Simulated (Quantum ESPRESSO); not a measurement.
**Run report: MgTe, single-point calculation**

MgTe (4 atoms in the cell), computed with Kohn-Sham DFT of a periodic cell, PBE, SSSP 1.3 efficiency PBE, no spin polarisation (Quantum ESPRESSO 7.5).

The structure derives from an entry of the Crystallography Open Database.

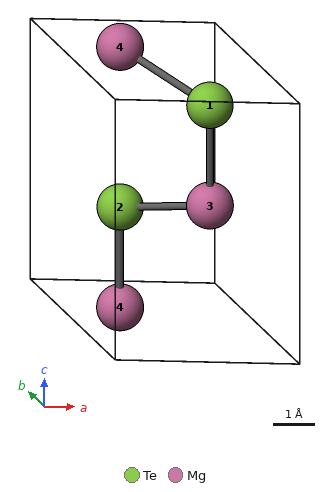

Fig. 1: The input geometry (ball-and-stick view of the cell of the calculation, seen at an oblique angle; atoms are numbered from 1 in the order of the input).

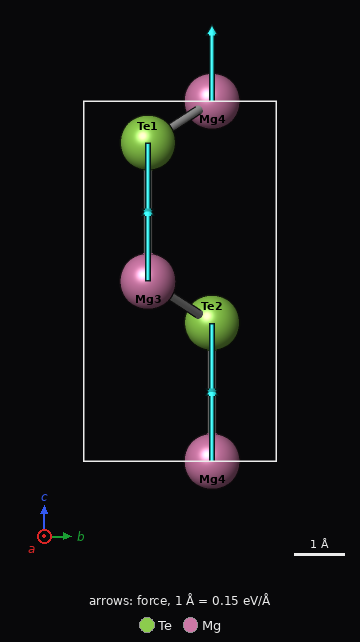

Fig. 2: Forces on the atoms as teal arrows (ball-and-stick view of the cell of the calculation, along the a axis; atoms are numbered from 1 in the order of the input). The largest act on Mg3, Mg4 (0.24 eV/Å); Te1, Te2 (0.24 eV/Å). The geometry is not a stationary point of this energy.

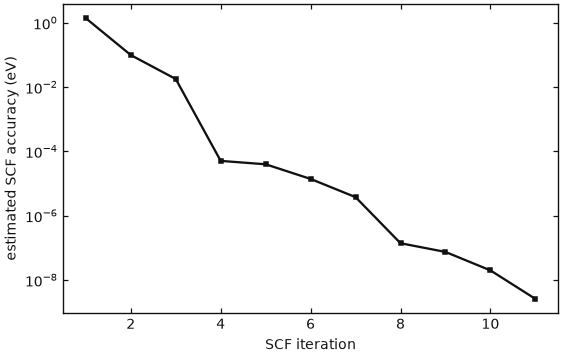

Fig. 3: Convergence of the self-consistent field: estimated SCF accuracy against the iteration. The field takes 11 iterations in all.

The input that produced these results follows, with the program's output.

## Input file
```
&CONTROL
  calculation = 'scf'
  prefix = 'pwscf'
  outdir = './tmp'
  pseudo_dir = './pseudo'
  tprnfor = .true.
  tstress = .true.
  disk_io = 'nowf'
/
&SYSTEM
  ibrav = 0
  nat = 4
  ntyp = 2
  ecutwfc = 55
  ecutrho = 440
  nbnd = 14
  occupations = 'smearing'
  smearing = 'fd'
  degauss = 0.00367493
/
&ELECTRONS
  conv_thr = 8d-10
  electron_maxstep = 120
  mixing_beta = 0.5
/
ATOMIC_SPECIES
Te   127.6000 Te_pbe_v1.uspp.F.UPF
Mg    24.3050 Mg.pbe-n-kjpaw_psl.0.3.0.UPF
CELL_PARAMETERS angstrom
   4.5200000000    0.0000000000    0.0000000000
  -2.2600000000    3.9144348251    0.0000000000
   0.0000000000    0.0000000000    7.3300000000
ATOMIC_POSITIONS crystal
Te     0.6666666667    0.3333333333    0.8850000000
Te     0.3333333333    0.6666666667    0.3850000000
Mg     0.6666666667    0.3333333333    0.5000000000
Mg     0.3333333333    0.6666666667    0.0000000000
K_POINTS automatic
7 7 4 0 0 0
```

Run as:
```bash
OMP_NUM_THREADS=1 pw.x -in pw.in > pw.out
```

## Output
```
This program is part of the open-source Quantum ESPRESSO suite
     for quantum simulation of materials; please cite
         "P. Giannozzi et al., J. Phys.:Condens. Matter 21 395502 (2009);
         "P. Giannozzi et al., J. Phys.:Condens. Matter 29 465901 (2017);
         "P. Giannozzi et al., J. Chem. Phys. 152 154105 (2020);
          URL
     in publications or presentations arising from this work. More details at

     file Mg.pbe-n-kjpaw_psl.0.3.0.UPF: wavefunction(s)  3S renormalized
     Message from routine setup:
     using ibrav=0 with symmetry is DISCOURAGED, use correct ibrav instead

     G-vector sticks info
     --------------------
     sticks:   dense  smooth     PW     G-vecs:    dense   smooth      PW
     Sum        2221    1111    313               136509    48155    7391

     Using Slab Decomposition

     bravais-lattice index     =            0
     lattice parameter (alat)  =       8.5416  a.u.
     unit-cell volume          =     875.2015 (a.u.)^3
     number of atoms/cell      =            4
     number of atomic types    =            2
     number of electrons       =        16.00
     number of Kohn-Sham states=           14
     kinetic-energy cutoff     =      55.0000  Ry
     charge density cutoff     =     440.0000  Ry
     scf convergence threshold =      8.0E-10
     mixing beta               =       0.5000
     number of iterations used =            8  plain     mixing
     Exchange-correlation= SLA  PW   PBX  PBC
                           (   1   4   3   4   0   0   0)

     celldm(1)=   8.541562  celldm(2)=   0.000000  celldm(3)=   0.000000
     celldm(4)=   0.000000  celldm(5)=   0.000000  celldm(6)=   0.000000

     crystal axes: (cart. coord. in units of alat)
               a(1) = (   1.000000   0.000000   0.000000 )
               a(2) = (  -0.500000   0.866025   0.000000 )
               a(3) = (   0.000000   0.000000   1.621681 )

     reciprocal axes: (cart. coord. in units 2 pi/alat)
               b(1) = (  1.000000  0.577350 -0.000000 )
               b(2) = (  0.000000  1.154701  0.000000 )
               b(3) = (  0.000000 -0.000000  0.616644 )

     PseudoPot. # 1 for Te read from file:
     Te_pbe_v1.uspp.F.UPF
     Pseudo is Ultrasoft + core correction, Zval =  6.0
     Generated by new atomic code, or converted to UPF format
     Using radial grid of  891 points,  5 beta functions with:
                l(1) =   0
                l(2) =   0
                l(3) =   1
                l(4) =   1
                l(5) =   2
     Q(r) pseudized with  6 coefficients,  rinner =    1.800   1.800   1.800
                                                       1.800   1.800

     PseudoPot. # 2 for Mg read from file:
     Mg.pbe-n-kjpaw_psl.0.3.0.UPF
     Pseudo is Projector augmented-wave + core cor, Zval =  2.0
     Generated using "atomic" code by A. Dal Corso  v.5.0.99 svn rev. 10869
     Shape of augmentation charge: PSQ
     Using radial grid of 1129 points,  4 beta functions with:
                l(1) =   0
                l(2) =   0
                l(3) =   1
                l(4) =   1
     Q(r) pseudized with 0 coefficients

     atomic species   valence    mass     pseudopotential
     Te                6.00   127.60000     Te( 1.00)
     Mg                2.00    24.30500     Mg( 1.00)

     12 Sym. Ops. (no inversion) found ( 6 have fractional translation)

   Cartesian axes

     site n.     atom                  positions (alat units)
         1        Te     tau(   1) = (   0.5000000   0.2886751   1.4351881  )
         2        Te     tau(   2) = (  -0.0000000   0.5773503   0.6243473  )
         3        Mg     tau(   3) = (   0.5000000   0.2886751   0.8108407  )
         4        Mg     tau(   4) = (  -0.0000000   0.5773503   0.0000000  )

     number of k points=    24  Fermi-Dirac smearing, width (Ry)=  0.0037
                       cart. coord. in units 2pi/alat
        k(    1) = (   0.0000000   0.0000000   0.0000000), wk =   0.0102041
        k(    2) = (   0.0000000   0.0000000   0.1541610), wk =   0.0204082
        k(    3) = (   0.0000000   0.0000000  -0.3083220), wk =   0.0102041
        k(    4) = (   0.0000000   0.1649572   0.0000000), wk =   0.0612245
        k(    5) = (   0.0000000   0.1649572   0.1541610), wk =   0.1224490
        k(    6) = (   0.0000000   0.1649572  -0.3083220), wk =   0.0612245
        k(    7) = (   0.0000000   0.3299144   0.0000000), wk =   0.0612245
        k(    8) = (   0.0000000   0.3299144   0.1541610), wk =   0.1224490
        k(    9) = (   0.0000000   0.3299144  -0.3083220), wk =   0.0612245
        k(   10) = (   0.0000000   0.4948717   0.0000000), wk =   0.0612245
        k(   11) = (   0.0000000   0.4948717   0.1541610), wk =   0.1224490
        k(   12) = (   0.0000000   0.4948717  -0.3083220), wk =   0.0612245
        k(   13) = (   0.1428571   0.2474358   0.0000000), wk =   0.0612245
        k(   14) = (   0.1428571   0.2474358   0.1541610), wk =   0.1224490
        k(   15) = (   0.1428571   0.2474358  -0.3083220), wk =   0.0612245
        k(   16) = (   0.1428571   0.4123930   0.0000000), wk =   0.1224490
        k(   17) = (   0.1428571   0.4123930   0.1541610), wk =   0.2448980
        k(   18) = (   0.1428571   0.4123930  -0.3083220), wk =   0.1224490
        k(   19) = (   0.1428571   0.5773503   0.0000000), wk =   0.0612245
        k(   20) = (   0.1428571   0.5773503   0.1541610), wk =   0.1224490
        k(   21) = (   0.1428571   0.5773503  -0.3083220), wk =   0.0612245
        k(   22) = (   0.2857143   0.4948717   0.0000000), wk =   0.0612245
        k(   23) = (   0.2857143   0.4948717   0.1541610), wk =   0.1224490
        k(   24) = (   0.2857143   0.4948717  -0.3083220), wk =   0.0612245

     Dense  grid:   136509 G-vectors     FFT dimensions: (  60,  60,  96)

     Smooth grid:    48155 G-vectors     FFT dimensions: (  45,  45,  72)

     Initial potential from superposition of free atoms

     starting charge      15.9977, renormalised to      16.0000
     Starting wfcs are   16 randomized atomic wfcs

     Self-consistent Calculation

     iteration #  1     ecut=    55.00 Ry     beta= 0.50
     Davidson diagonalization with overlap
     ethr =  1.00E-02,  avg # of iterations =  4.3

     Threshold (ethr) on eigenvalues was too large:
     Diagonalizing with lowered threshold

     Davidson diagonalization with overlap
     ethr =  6.49E-04,  avg # of iterations =  1.8

     total energy              =    -120.47079087 Ry
     estimated scf accuracy    <       0.10263297 Ry

     iteration #  2     ecut=    55.00 Ry     beta= 0.50
     Davidson diagonalization with overlap
     ethr =  6.41E-04,  avg # of iterations =  2.2

     total energy              =    -120.48566941 Ry
     estimated scf accuracy    <       0.00747308 Ry

     iteration #  3     ecut=    55.00 Ry     beta= 0.50
     Davidson diagonalization with overlap
     ethr =  4.67E-05,  avg # of iterations =  6.3

     total energy              =    -120.48661180 Ry
     estimated scf accuracy    <       0.00128995 Ry

     iteration #  4     ecut=    55.00 Ry     beta= 0.50
     Davidson diagonalization with overlap
     ethr =  8.06E-06,  avg # of iterations =  4.6

     total energy              =    -120.48681150 Ry
     estimated scf accuracy    <       0.00000376 Ry

     iteration #  5     ecut=    55.00 Ry     beta= 0.50
     Davidson diagonalization with overlap
     c_bands:  1 eigenvalues not converged
     c_bands:  1 eigenvalues not converged
     ethr =  2.35E-08,  avg # of iterations = 12.0

     total energy              =    -120.48698430 Ry
     estimated scf accuracy    <       0.00000297 Ry

     iteration #  6     ecut=    55.00 Ry     beta= 0.50
     Davidson diagonalization with overlap
     ethr =  1.86E-08,  avg # of iterations =  2.1

     total energy              =    -120.48698557 Ry
     estimated scf accuracy    <       0.00000104 Ry

     iteration #  7     ecut=    55.00 Ry     beta= 0.50
     Davidson diagonalization with overlap
     ethr =  6.52E-09,  avg # of iterations =  2.2

     total energy              =    -120.48698560 Ry
     estimated scf accuracy    <       0.00000028 Ry

     iteration #  8     ecut=    55.00 Ry     beta= 0.50
     Davidson diagonalization with overlap
     ethr =  1.73E-09,  avg # of iterations =  2.7

     total energy              =    -120.48698566 Ry
     estimated scf accuracy    <       0.00000001 Ry

     iteration #  9     ecut=    55.00 Ry     beta= 0.50
     Davidson diagonalization with overlap
     ethr =  7.41E-11,  avg # of iterations =  7.2

     total energy              =    -120.48698571 Ry
     estimated scf accuracy    <          5.5E-09 Ry

     iteration # 10     ecut=    55.00 Ry     beta= 0.50
     Davidson diagonalization with overlap
     ethr =  3.41E-11,  avg # of iterations =  3.1

     total energy              =    -120.48698571 Ry
     estimated scf accuracy    <          1.5E-09 Ry

     iteration # 11     ecut=    55.00 Ry     beta= 0.50
     Davidson diagonalization with overlap
     ethr =  9.62E-12,  avg # of iterations =  3.2

     End of self-consistent calculation

          k = 0.0000 0.0000 0.0000 (  6003 PWs)   bands (ev):

    -7.7848  -7.1282  -0.7363   2.0174   2.0174   2.5215   2.5215   2.6754
     5.2342   5.5562   7.8366   7.8366   8.2506   8.8089

          k = 0.0000 0.0000 0.1542 (  6021 PWs)   bands (ev):

    -7.7023  -7.2412  -0.3776   1.8454   2.0846   2.0846   2.4404   2.4404
     5.7226   5.9301   7.8597   7.8597   8.0411   8.5153

          k = 0.0000 0.0000-0.3083 (  6032 PWs)   bands (ev):

    -7.4865  -7.4865   0.5785   0.5785   2.2555   2.2555   2.2555   2.2555
     6.1079   6.1079   8.0767   8.0767   8.0767   8.0767

          k = 0.0000 0.1650 0.0000 (  6003 PWs)   bands (ev):

    -7.6913  -7.0756  -0.6037   1.3149   1.7641   1.8306   2.4420   2.5736
     5.9772   6.2008   7.5683   8.1817   8.2770   8.7642

          k = 0.0000 0.1650 0.1542 (  6015 PWs)   bands (ev):

    -7.6129  -7.1801  -0.2968   1.3282   1.4829   1.9089   2.2799   2.3390
     6.3024   6.4835   7.5354   7.9956   8.2343   8.2423

          k = 0.0000 0.1650-0.3083 (  6004 PWs)   bands (ev):

    -7.4093  -7.4093   0.4821   0.4821   1.8061   1.8061   2.1118   2.1118
     6.6924   6.6924   7.5575   7.5575   8.5288   8.5290

          k = 0.0000 0.3299 0.0000 (  6054 PWs)   bands (ev):

    -7.4498  -6.9653  -0.3123   0.3165   0.6682   1.4989   2.2298   2.2431
     6.0681   6.6004   7.4430   8.3719   8.3950   8.9582

          k = 0.0000 0.3299 0.1542 (  6017 PWs)   bands (ev):

    -7.3854  -7.0438  -0.3029   0.3260   0.7846   1.5902   2.1116   2.1486
     6.0161   6.4800   7.3534   8.2595   8.7081   9.0345

          k = 0.0000 0.3299-0.3083 (  6026 PWs)   bands (ev):

    -7.2216  -7.2216  -0.0774  -0.0774   1.5573   1.5573   1.8316   1.8316
     6.2865   6.2865   7.4839   7.4839   9.4743   9.4743

          k = 0.0000 0.4949 0.0000 (  6016 PWs)   bands (ev):

    -7.1942  -6.9111  -0.5748  -0.0810   0.4781   1.2821   1.7171   2.0870
     5.7018   6.5103   6.9670   8.1589   9.0059   9.6067

          k = 0.0000 0.4949 0.1542 (  6033 PWs)   bands (ev):

    -7.1533  -6.9529  -0.6873  -0.3338   0.9275   1.3792   1.9037   1.9420
     5.7364   5.9330   7.2806   7.7870   8.6052   9.3565

          k = 0.0000 0.4949-0.3083 (  6040 PWs)   bands (ev):

    -7.0535  -7.0535  -0.6472  -0.6472   1.6377   1.6377   1.6757   1.6757
     5.8735   5.8735   6.8723   6.8723   9.7833   9.7834

          k = 0.1429 0.2474 0.0000 (  6010 PWs)   bands (ev):

    -7.5227  -6.9938  -0.3734   0.6812   0.8324   1.5579   2.1360   2.3555
     6.7590   6.8816   7.2771   7.7801   8.2793   8.6170

          k = 0.1429 0.2474 0.1542 (  6021 PWs)   bands (ev):

    -7.4535  -7.0809  -0.2331   0.6168   0.9525   1.5368   2.0103   2.2481
     6.6230   6.9606   7.4585   7.7248   8.1141   8.6837

          k = 0.1429 0.2474-0.3083 (  6016 PWs)   bands (ev):

    -7.2760  -7.2760   0.1464   0.1464   1.5588   1.5588   1.8123   1.8123
     6.9380   6.9380   7.4962   7.4962   8.3392   8.3392

          k = 0.1429 0.4124 0.0000 (  6041 PWs)   bands (ev):

    -7.2640  -6.9141  -0.3066   0.0954   0.4230   1.0413   1.7884   1.9129
     6.6014   6.8648   7.2708   8.1538   8.5134   9.1762

          k = 0.1429 0.4124 0.1542 (  6028 PWs)   bands (ev):

    -7.2151  -6.9677  -0.4466  -0.1008   0.8515   1.1296   1.6201   2.0758
     6.3174   6.8553   7.2550   7.9316   8.5102   8.9765

          k = 0.1429 0.4124-0.3083 (  6040 PWs)   bands (ev):

    -7.0937  -7.0937  -0.3993  -0.3993   1.2451   1.2451   1.7948   1.7948
     6.4330   6.4330   7.4521   7.4521   8.9007   8.9008

          k = 0.1429 0.5774 0.0000 (  6028 PWs)   bands (ev):

    -7.1029  -6.9137  -0.5353  -0.1171   0.6183   0.9074   1.5215   1.6604
     6.4575   6.4898   7.2956   8.2697   9.2876   9.6264

          k = 0.1429 0.5774 0.1542 (  6043 PWs)   bands (ev):

    -7.0739  -6.9398  -0.6538  -0.3707   0.7726   1.2751   1.4408   1.8640
     6.1393   6.6074   7.5778   7.6078   8.0030  10.1807

          k = 0.1429 0.5774-0.3083 (  6038 PWs)   bands (ev):

    -7.0055  -7.0055  -0.6540  -0.6540   1.0833   1.0833   1.8868   1.8868
     6.2013   6.2013   7.2025   7.2025   8.8997   8.8997

          k = 0.2857 0.4949 0.0000 (  6060 PWs)   bands (ev):

    -7.0593  -6.9187  -0.2092  -0.1479   0.3509   0.8541   1.2252   1.4572
     6.2170   8.0012   8.2244   8.4438   8.6921   9.2479

          k = 0.2857 0.4949 0.1542 (  6047 PWs)   bands (ev):

    -7.0368  -6.9371  -0.4193  -0.3155   0.3778   1.0177   1.3501   1.8067
     6.6337   6.9547   7.6030   8.1996   8.6977   9.4632

          k = 0.2857 0.4949-0.3083 (  6020 PWs)   bands (ev):

    -6.9849  -6.9849  -0.5152  -0.5152   0.6493   0.6493   1.9486   1.9486
     6.4846   6.4846   7.8564   7.8564   8.9571   8.9571

     the Fermi energy is     4.1613 ev

!    total energy              =    -120.48698571 Ry
     estimated scf accuracy    <          1.9E-10 Ry
     smearing contrib. (-TS)   =      -0.00000000 Ry
     internal energy E=F+TS    =    -120.48698571 Ry

     The total energy is F=E-TS. E is the sum of the following terms:
     one-electron contribution =       3.55346722 Ry
     hartree contribution      =       4.39574264 Ry
     xc contribution           =     -32.26533331 Ry
     ewald contribution        =     -33.59033927 Ry
     one-center paw contrib.   =     -62.58052299 Ry

     convergence has been achieved in  11 iterations

     Forces acting on atoms (cartesian axes, Ry/au):

     atom    1 type  1   force =     0.00000000   -0.00000000   -0.00921487
     atom    2 type  1   force =     0.00000000    0.00000000   -0.00921487
     atom    3 type  2   force =    -0.00000000   -0.00000000    0.00921487
     atom    4 type  2   force =    -0.00000000   -0.00000000    0.00921487

     Total force =     0.018430     Total SCF correction =     0.000001

     Computing stress (Cartesian axis) and pressure

          total   stress  (Ry/bohr**3)                   (kbar)     P=       23.47
   0.00019044   0.00000000   0.00000000           28.02        0.00        0.00
   0.00000000   0.00019044   0.00000000            0.00       28.02        0.00
  -0.00000000  -0.00000000   0.00009766           -0.00       -0.00       14.37

=------------------------------------------------------------------------------=
   JOB DONE.
=------------------------------------------------------------------------------=
```

## Results in brief

```tsv
quantity	value
outcome	converged
space group (tolerance 0.01 Å)	P6₃mc (186)
electrons treated	16
free energy	−1639.3090 eV
Fermi energy	4.161 eV
gap on the k-point mesh	2.56 eV
pressure	2.35 GPa
largest force (length of the vector)	0.237 eV/Å
hardware	1 thread of Arm Neoverse V1, 24 GiB of memory available, shared host
wall time	68 s
peak memory	0.37 GiB
```
